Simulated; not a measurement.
**Molecular dynamics, with input and output: CuSi₈C₈ (part 3 of 3)**

CuSi₈C₈ (defect cell, 17 atoms in the cell); DFT PBE-D3(BJ), scalar-relativistic, plane waves, PAW, PAW set soft_1, spin-polarised; cutoff 420 eV, 2×2×2 k-mesh, Fermi–Dirac smearing of 0.02 eV, collinear spins. The structure derives from an entry of the Crystallography Open Database. It belongs to a series of runs on one base structure; here: dynamics from the start.

Geometry of the input (Å; fractional positions):
```
0.0000  4.3580  4.3580
4.3580  0.0000  4.3580
4.3580  4.3580  0.0000
Si -0.0033  0.0177  -0.0317
C  0.1275  0.1461  0.0989
Si -0.0031  0.0178  0.4885
C  0.1338  0.1313  0.6032
Si 0.0078  0.5074  -0.0220
C  0.1277  0.6275  0.0992
Si -0.0034  0.4964  0.4892
C  0.1279  0.6275  0.6168
Si 0.5174  0.0173  -0.0315
C  0.6313  0.1312  0.1062
Si 0.5063  0.0061  0.4796
C  0.6314  0.1310  0.6030
Si 0.5179  0.4966  -0.0318
C  0.6463  0.6271  0.0991
Si 0.5180  0.4966  0.4887
C  0.6316  0.6337  0.6032
Cu 0.2571  0.7574  1.2283
```

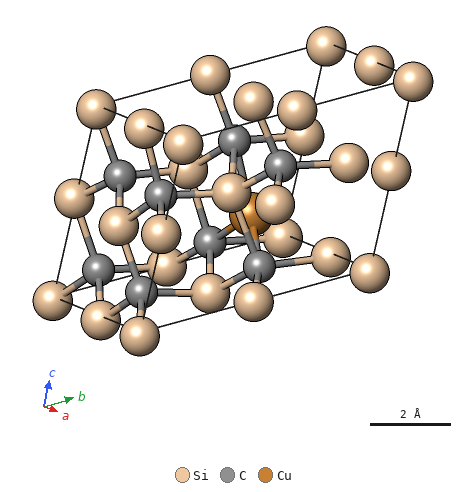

**Figure 1.** The geometry at step 83 of the log (ball-and-stick view of the cell of the calculation, seen slightly off an axis).

Trajectory as extended XYZ, continued
```
17
Lattice="0.0000 4.3580 4.3580 4.3580 0.0000 4.3580 4.3580 4.3580 0.0000" Properties=species:S:1:pos:R:3:forces:R:3 step=24 time_fs=24.0 energy=-13720.48111 temperature=245.3
Si   -0.1013   -0.2246   -0.0040    0.0371   0.4551   0.6162
C     0.9823    0.9504    1.1585   -0.3838   0.3518  -0.2027
Si    2.1726    2.1011    0.1207    0.3877   0.0990  -0.4360
C     3.1301    3.2151    1.1972    0.5992   0.7401  -0.5461
Si    2.0216    0.0217    2.2827    1.5641  -0.8231  -1.5589
C     3.1709    1.0002    3.2712    0.1042  -0.2484   0.5637
Si    4.2259    2.0695    2.0783    1.0287   0.3195   0.6865
C     5.4728    3.1907    3.2024   -0.9175  -0.4451   1.0534
Si   -0.1214    2.1800    2.3044   -0.0818  -0.9347  -0.0904
C     1.0645    3.1160    3.2802   -0.2351   2.2830   0.6487
Si    2.1589    4.3741    2.3431   -0.1622  -0.8988  -0.6281
C     3.2711    5.4432    3.4408   -0.2820  -0.9973  -1.0210
Si    2.0595    2.1609    4.4538    0.0148  -0.3915  -0.1178
C     3.1501    3.3005    5.5419    0.0438   0.2029   0.4104
Si    4.4243    4.3355    4.4095   -1.2313   1.2097   0.0032
C     5.4367    5.3859    5.5082    0.0674  -0.2312   0.6238
Cu    8.6848    6.5274    4.3691   -0.5531  -0.6911  -0.0047
17
Lattice="0.0000 4.3580 4.3580 4.3580 0.0000 4.3580 4.3580 4.3580 0.0000" Properties=species:S:1:pos:R:3:forces:R:3 step=35 time_fs=35.0 energy=-13720.51266 temperature=305.2
Si   -0.1222   -0.1697    0.0117   -0.3345  -0.3582   0.3863
C     0.8918    0.9859    1.1671    1.1671  -0.3442   0.2033
Si    2.1888    2.0922    0.0665   -0.7609   0.8706   0.7784
C     3.0768    3.2194    1.2092    1.8642   0.0673  -1.2535
Si    2.0208    0.0228    2.2234    0.3759  -1.3107  -0.7423
C     3.1508    0.9880    3.2328    0.3636   0.1645   0.9528
Si    4.2371    2.0741    2.0746    0.5591   0.4672   0.4804
C     5.4599    3.1751    3.2236   -0.1398   0.7759  -0.1113
Si   -0.1403    2.1727    2.3194    0.8955  -0.1225   0.2169
C     1.0611    3.1832    3.2973   -0.4812   1.0045   0.7752
Si    2.2011    4.3712    2.3391   -1.5081  -0.6214  -0.7777
C     3.2461    5.4480    3.4147    0.6234  -1.5770  -0.3320
Si    2.0629    2.1342    4.4529   -0.1251   0.5113  -1.0153
C     3.1434    3.2455    5.5829   -0.1702   1.0630  -0.2978
Si    4.4185    4.3745    4.4203   -1.1322   0.4723  -0.1847
C     5.4552    5.4054    5.4958   -0.4427  -0.7382   1.2157
Cu    8.6697    6.5558    4.3656   -0.7540  -0.3246  -0.2945
17
Lattice="0.0000 4.3580 4.3580 4.3580 0.0000 4.3580 4.3580 4.3580 0.0000" Properties=species:S:1:pos:R:3:forces:R:3 step=47 time_fs=47.0 energy=-13720.66874 temperature=420.0
Si   -0.1475   -0.1072    0.0618    0.2128   0.0645  -0.2972
C     0.8943    1.0098    1.1808    1.1426   0.6160   0.2496
Si    2.1850    2.1189    0.0389   -0.1001  -0.4186  -0.3407
C     3.1773    3.2006    1.1110   -0.4066   0.0105   0.9925
Si    2.0375   -0.0175    2.1374    0.2951   0.2437   1.4977
C     3.1478    0.9907    3.2861   -0.7993   0.0747  -0.6856
Si    4.2588    2.1091    2.1040    0.5532  -0.2496   0.4678
C     5.4379    3.2300    3.2323    0.3512   0.5506  -0.1768
Si   -0.1409    2.1668    2.3532    1.3237   0.7477   0.4171
C     1.0274    3.3423    3.3944    0.1956  -2.6448  -0.8423
Si    2.1830    4.3198    2.2934   -0.5705  -1.1862  -0.2371
C     3.2478    5.3457    3.3544   -0.3923   1.1796   0.6065
Si    2.0612    2.1073    4.4283   -1.3279   0.7130   0.0080
C     3.1490    3.2658    5.5937    0.3602  -0.3135  -0.8301
Si    4.3711    4.4147    4.4351   -0.0884  -0.3300   0.2854
C     5.4518    5.3445    5.5931   -0.5110   1.1183  -1.3214
Cu    8.6465    6.5910    4.3563   -0.2384  -0.1758   0.2066
17
Lattice="0.0000 4.3580 4.3580 4.3580 0.0000 4.3580 4.3580 4.3580 0.0000" Properties=species:S:1:pos:R:3:forces:R:3 step=59 time_fs=59.0 energy=-13720.64870 temperature=469.5
Si   -0.1594   -0.0294    0.1039    1.1878  -0.3066  -0.9800
C     1.0240    1.0976    1.2089   -0.8703   0.6165  -0.9120
Si    2.1821    2.1391   -0.0051    0.4081  -0.3375  -0.0939
C     3.2333    3.1896    1.0737   -1.1216  -0.2748   1.4324
Si    2.0557   -0.0464    2.1161    1.2334   1.1788   1.2353
C     3.0853    0.9990    3.2997    0.4055   0.2992  -0.5895
Si    4.3197    2.1444    2.1267   -0.4385  -0.4364   0.0369
C     5.4417    3.3310    3.2220   -0.4005  -1.3398   0.8876
Si   -0.0939    2.1937    2.3940    0.1278  -0.4614  -0.3628
C     0.9907    3.2794    3.4447   -0.0452  -0.0946  -1.3746
Si    2.1419    4.1986    2.2345    0.0001   0.8263   0.9214
C     3.2309    5.3255    3.3422   -0.9292   1.0987  -0.6482
Si    2.0028    2.1215    4.4114   -0.0340  -0.3027   0.5882
C     3.1772    3.2658    5.5467   -0.2083  -0.2954   0.4670
Si    4.3213    4.4102    4.4527    0.1633   0.5331  -0.2277
C     5.4216    5.3532    5.5671    0.1332   0.3608  -0.3310
Cu    8.6130    6.6214    4.3345    0.3882  -1.0640  -0.0491
17
Lattice="0.0000 4.3580 4.3580 4.3580 0.0000 4.3580 4.3580 4.3580 0.0000" Properties=species:S:1:pos:R:3:forces:R:3 step=71 time_fs=71.0 energy=-13720.14312 temperature=241.9
Si   -0.1339    0.0127    0.0969    0.4242  -1.3465  -0.5069
C     1.0852    1.2271    1.1813   -0.7641  -2.1487  -0.1511
Si    2.2006    2.1566   -0.0567   -0.3454   0.8622   1.4138
C     3.1926    3.1846    1.1138    0.8360   0.5448  -0.2104
Si    2.1010   -0.0274    2.1425   -0.6052   0.7993   0.5754
C     3.0587    1.0498    3.2575    1.2416  -0.1640   0.4265
Si    4.3502    2.1594    2.1332   -0.8715  -0.3520  -0.4972
C     5.4375    3.3192    3.2942    0.4130   0.3403  -1.2816
Si   -0.0532    2.1769    2.4016   -1.6150  -1.3670  -1.8394
C     0.9733    3.2008    3.3755   -0.0751   2.6653   0.7019
Si    2.0952    4.1273    2.2156    0.0664   2.6246   0.5856
C     3.1437    5.3961    3.3091    1.0466  -1.7271  -0.8453
Si    1.9451    2.1435    4.4234    1.4505  -0.7898   0.3189
C     3.1583    3.2008    5.5695   -0.5986   1.0054   0.5590
Si    4.2673    4.4080    4.4508   -0.6352   1.0360  -0.9340
C     5.3840    5.3646    5.4854    0.1137  -0.4535   1.5177
Cu    8.5732    6.6416    4.3105   -0.0818  -1.5293   0.1670
17
Lattice="0.0000 4.3580 4.3580 4.3580 0.0000 4.3580 4.3580 4.3580 0.0000" Properties=species:S:1:pos:R:3:forces:R:3 step=83 time_fs=83.0 energy=-13720.59051 temperature=494.0
Si   -0.0950   -0.0109    0.0386   -0.3079  -0.2480   0.5458
C     1.0701    1.1662    1.1317   -0.1095  -1.0610  -0.2991
Si    2.2180    2.2018   -0.0494   -0.4955  -0.2947   0.2541
C     3.2153    3.2359    1.1098    0.2508   0.0933  -0.1603
Si    2.1268    0.0364    2.1723   -1.0391   0.3009   0.6310
C     3.1301    1.0847    3.2517   -0.1694  -0.5253   0.2149
Si    4.3360    2.1571    2.1148   -0.1677   0.3032  -0.4298
C     5.4616    3.3279    3.2577   -0.4925   0.0066  -0.1693
Si   -0.0669    2.1036    2.3179   -0.0911   0.9860  -0.1450
C     0.9687    3.3178    3.3562   -0.3868  -2.3213   0.2160
Si    2.0401    4.1827    2.2146    1.1280   1.6091  -0.6920
C     3.1530    5.3449    3.2190   -0.1390   0.4757   1.0824
Si    1.9365    2.1506    4.4546   -0.1327  -0.3281  -0.1414
C     3.0709    3.1852    5.6278    0.9679   0.3270  -1.1078
Si    4.2011    4.4574    4.4254    0.4993  -0.9437  -0.3860
C     5.3504    5.3136    5.5264    0.0430   1.1540  -0.3535
Cu    8.5334    6.6372    4.2882    0.6423   0.4664   0.9398
17
Lattice="0.0000 4.3580 4.3580 4.3580 0.0000 4.3580 4.3580 4.3580 0.0000" Properties=species:S:1:pos:R:3:forces:R:3 step=95 time_fs=95.0 energy=-13720.32341 temperature=439.3
Si   -0.0780   -0.0496    0.0020   -0.0652  -0.4748  -0.3544
C     1.0451    0.9859    1.0664   -0.0340   2.3576  -0.1394
Si    2.2120    2.2375   -0.0205   -0.7135  -0.7854  -0.3363
C     3.2630    3.2953    1.0884   -1.8985  -0.7084   0.6858
Si    2.0962    0.0884    2.2173    0.2405  -1.4795  -0.5073
C     3.1508    1.0538    3.2718   -0.4034  -0.0281  -0.0586
Si    4.3101    2.1601    2.0891   -0.7811   1.2158   0.6739
C     5.4366    3.3345    3.2049   -0.6587  -0.6900   1.1439
Si   -0.0997    2.0657    2.2237    0.3223   1.2074   0.7551
C     0.9533    3.2226    3.3511    0.2963  -0.9321  -1.6963
Si    2.0139    4.3074    2.2039    0.6449  -1.6351   0.0818
C     3.1466    5.3397    3.2092   -0.6754   2.0109   0.6892
Si    1.9303    2.1490    4.4838   -0.4712  -0.3537  -0.6307
C     3.0418    3.2148    5.5685    0.7266   0.7882   0.1820
Si    4.1796    4.4878    4.3701    0.8051  -2.0087   0.4110
C     5.2726    5.3392    5.5424    1.0038   0.6277  -1.4991
Cu    8.4960    6.6309    4.2870    1.6616   0.8880   0.5993
17
Lattice="0.0000 4.3580 4.3580 4.3580 0.0000 4.3580 4.3580 4.3580 0.0000" Properties=species:S:1:pos:R:3:forces:R:3 step=106 time_fs=106.0 energy=-13720.46487 temperature=462.3
Si   -0.0711   -0.1248   -0.0407   -0.0635  -0.3529  -0.2864
C     1.0405    0.9964    1.0120   -0.1154   0.7095   0.5461
Si    2.1820    2.2532   -0.0016   -1.3289  -0.7643   0.0034
C     3.1626    3.2877    1.1127    0.0454   0.5901   0.1551
Si    2.0788    0.0755    2.2413   -0.5451  -1.7759  -1.4913
C     3.1368    1.0283    3.2644    0.3909  -0.0186   0.2579
Si    4.2553    2.1914    2.0921   -0.3088  -0.1765  -0.0971
C     5.3659    3.3023    3.2519    0.7163   0.9452  -0.7803
Si   -0.1253    2.0725    2.1539    0.0656   0.4680   1.0314
C     0.9611    3.0623    3.2454    0.1238   2.5811  -0.2306
Si    2.0167    4.3525    2.1919   -0.0721  -0.9032   0.2825
C     3.0921    5.4990    3.2519    0.3853  -1.4432  -0.5679
Si    1.9149    2.1420    4.4879    0.8961   0.4310  -1.5643
C     3.0886    3.2738    5.5027   -0.9152   1.2431   1.1486
Si    4.1895    4.4641    4.3195   -0.2140   0.2111   0.3227
C     5.2698    5.4089    5.4467   -0.0431  -0.8719   1.1503
Cu    8.4804    6.6400    4.2904    0.9828  -0.8727   0.1200
17
Lattice="0.0000 4.3580 4.3580 4.3580 0.0000 4.3580 4.3580 4.3580 0.0000" Properties=species:S:1:pos:R:3:forces:R:3 step=118 time_fs=118.0 energy=-13720.29445 temperature=391.2
Si   -0.0659   -0.2213   -0.0781   -0.8506   1.6248   1.3209
C     1.0466    1.0790    1.0173   -1.0544  -1.3760   0.5077
Si    2.1133    2.2398    0.0179   -0.0455  -0.4760  -0.4928
C     3.0458    3.2835    1.1610    2.3917  -0.1509  -1.4861
Si    2.0294   -0.0075    2.2281    0.0501   1.7138  -0.9310
C     3.1349    0.9820    3.2891   -0.1527  -0.0420  -0.4564
Si    4.2037    2.2022    2.1045   -0.0279  -0.7452  -0.6696
C     5.3490    3.3311    3.2451   -0.4225  -0.2293  -0.1026
Si   -0.1410    2.1060    2.1252    0.0720   0.6856   1.2858
C     0.9658    3.1362    3.1506    0.2926   0.6851   0.9281
Si    2.0167    4.3372    2.1806   -0.6792   1.2266   0.3439
C     3.0911    5.5390    3.2354    0.1259  -1.5493  -0.3562
Si    1.9343    2.1702    4.4070   -0.1292   0.1760  -0.7466
C     3.0842    3.4184    5.5010    0.1421  -1.6484  -0.7649
Si    4.1751    4.4551    4.3015    0.0412   1.8524   0.5805
C     5.2710    5.4495    5.4298   -0.0712  -0.4537   0.7224
Cu    8.4706    6.6461    4.2956    0.3176  -1.2935   0.3168
17
Lattice="0.0000 4.3580 4.3580 4.3580 0.0000 4.3580 4.3580 4.3580 0.0000" Properties=species:S:1:pos:R:3:forces:R:3 step=130 time_fs=130.0 energy=-13720.50231 temperature=487.2
Si   -0.0989   -0.2443   -0.0332   -0.9329   2.5301   0.3401
C     0.9472    1.0130    1.0563   -0.1871   0.2205  -0.1459
Si    2.0511    2.1934    0.0245    0.9454  -0.7528  -1.2941
C     3.1163    3.2400    1.0955   -0.9775   0.3345  -0.3285
Si    1.9698   -0.0235    2.1681    1.1214   1.0181   0.3157
C     3.1162    0.9350    3.2842   -0.6584   0.6250  -0.9365
Si    4.1537    2.1772    2.0828    0.9405  -1.1126   0.4508
C     5.3329    3.3077    3.2212   -0.5661  -0.1926   0.3616
Si   -0.1657    2.1657    2.1397   -0.1492   0.1976   1.3048
C     0.9673    3.2749    3.1508   -0.6300  -1.5998   0.2194
Si    1.9869    4.3603    2.1454    0.8207   0.6787  -1.2072
C     3.0961    5.4349    3.1782   -0.4927   1.3114   0.6250
Si    1.9438    2.2375    4.2834   -0.7947  -1.6152   1.2393
C     3.0860    3.4182    5.4418   -0.5215  -0.9366   0.0864
Si    4.1629    4.5155    4.3204    0.9853  -0.0446   0.2251
C     5.2691    5.4755    5.4563    0.6146   0.4461  -1.2172
Cu    8.4675    6.6271    4.2943    0.4822  -1.1077  -0.0386
```

Results in brief

```tsv
quantity	value
outcome	finished
mean temperature over the second half	405 K
trajectory	130 steps, 130 fs
ensemble	nvt_langevin
temperature in the input	600.0 K
time step	1 fs
electrons treated	83
potential energy (free energy of the electrons) (last step)	−13720.5023 eV
Fermi energy (last step)	13.821 eV
net moment of the cell (last step)	0.00 μB
integrated absolute moment (last step)	0.00 μB
largest force (length of the vector) (last step)	2.718 eV/Å
wall time	17 min
peak memory	0.56 GiB
```

Notes

The electronic state found may not be the lowest one. The program warns: a screening estimate came out negative during mixing; spin is on but no starting moments are given. The input asks for low accuracy. The k-point mesh may be coarse for a cell of this size, so the results may not be converged. So short a trajectory is not equilibrated. The logged temperature at the start can lie below the typed one, since it is counted over all degrees of freedom. The mean temperature stays far from the 600 K of the thermostat over the second half: the run isn't equilibrated.

Hardware: one thread of Intel Xeon 6975P-C (Granite Rapids). The host was shared, and the program was a development build.
